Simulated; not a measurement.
H

Input

```
crystal:
  lattice:
    - [2.6234813799, -2.5669048168, 0.0]
    - [2.6234813799, 2.5669048168, 0.0]
    - [0.0, 0.0, 4.141818]
  atoms:
    - { symbol: H, position: [0.95329563, 0.04670437, 0.06850889] }
    - { symbol: H, position: [0.45329563, 0.54670437, 0.43149111] }
    - { symbol: H, position: [0.54670437, 0.45329563, 0.56850889] }
    - { symbol: H, position: [0.04670437, 0.95329563, 0.93149111] }
basis:
  ecutwfc: 420
kpoints:
  mp_grid: { grid: [6, 6, 6] }
hamiltonian:
  xc: pbe
scf:
  occupations: { method: gaussian, width: 0.02 }
output:
  forces: true
  stress: true
  eigenvalues: true
  write_density: true
  write_potential: true
  elf: true
  volumetric_format: npy
relax:
  adjacent_minimum: "off"
  f_tol: 0.005
  max_steps: 80
  cell: { stress_tol: 0.05 }
```

Run with:

```sh
dft run input.yaml --threads 4 --pin off --max-ram 9216MiB --backend cpu --events-out ev --progress --plain --runs-dir out
```

Below, planes, directions and counts refer to the conventional cell (a = 5.44 Å, b = 5.12 Å, c = 4.42 Å, α = 90.00°, β = 90.00°, γ = 90.00°).

The fields are those of the relaxed geometry.

Space group Cmce; a cell that goes back to a database of computed crystals (as listed there, or changed since), not necessarily the ambient phase.

Method: DFT PBE, scalar-relativistic, plane waves, PAW.

> Predict the valence pseudo-density and electron localisation function between the atoms.

H–H (0.75 Å): ρ is about 1.8 e/Å³ halfway; the ELF peaks at about 1 between the atoms.

> Metal or insulator at this level of theory?

It is gapped, with a Kohn–Sham gap of 9.3 eV on the k-point mesh, an upper bound to the gap of this method.

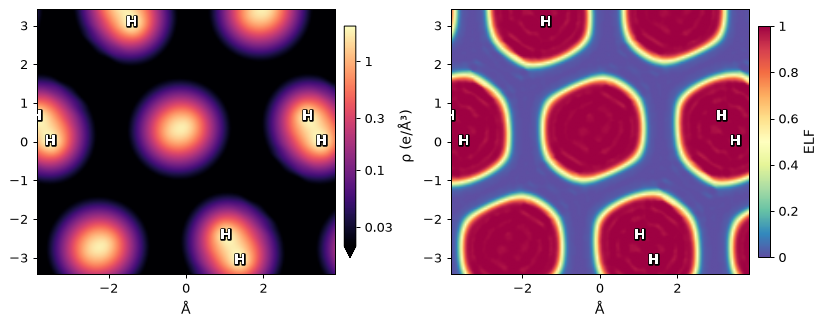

Computed valence pseudo-density and electron localisation function on the (111) plane of the conventional cell, in this order. Atoms just off the plane (H, 0.3 Å away) can leave unmarked features too.

The density is the valence pseudo-density of a PAW calculation; it isn't the true density close to the nuclei.
